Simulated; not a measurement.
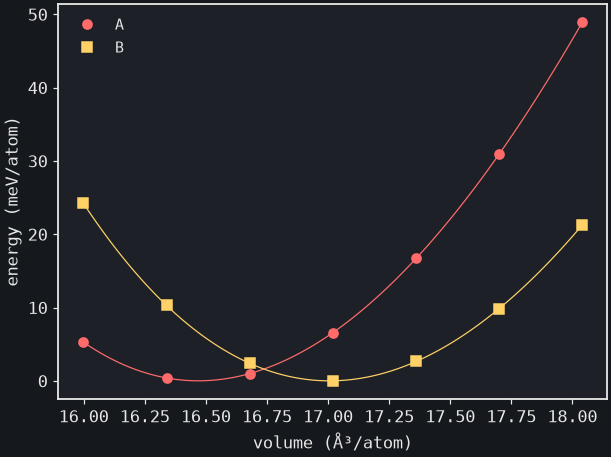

The figure compares two calculations of the energy against volume, each curve from its own zero. The first is for Ti, space group P6/mmm (No. 191).

The cell holds 3 atoms.

Calculation: plane-wave DFT, no spin polarisation; energies at scaled volumes of the given cell, shape and fractions fixed, counted from the fit's minimum, third-order Birch-Murnaghan fit. Level: PBEsol.

```tsv
setting	value
k mesh	7×7×9
occupations	Fermi–Dirac
smearing width	0.05 eV
potentials	built-in PAW
wave cutoff	420 eV
density cutoff	1680 eV
```

In the second, the level changes from PBEsol to r2SCAN. The second calculation uses wave cutoff 500.0 eV.

### Which of A and B is the second calculation, and what did the change do?

B. The equilibrium volume rises from 16.47 to 17.01 Å³/atom (+3.3 %) and the bulk modulus hardly changes (120 and 118 GPa).

For both, limits of the calculation: the atomic fractions, and in a volume scan the shape, are frozen while scaling, which makes layered, chain and framework solids too stiff.

V0 and the bulk modulus come from third-order Birch–Murnaghan fits.

Wall-clock times with 3 atoms in the input: PBEsol single point (7 runs), 1.4 to 3.2 s each; r2SCAN single point (7 runs), 2.7 to 4.3 s each; PBEsol equation of state, 15 s; r2SCAN equation of state, 25 s. They ran on 2 threads of AMD EPYC 7R13 (Zen 3). This isn't a like-for-like benchmark. The hosts were shared with other jobs. The program was a development build.
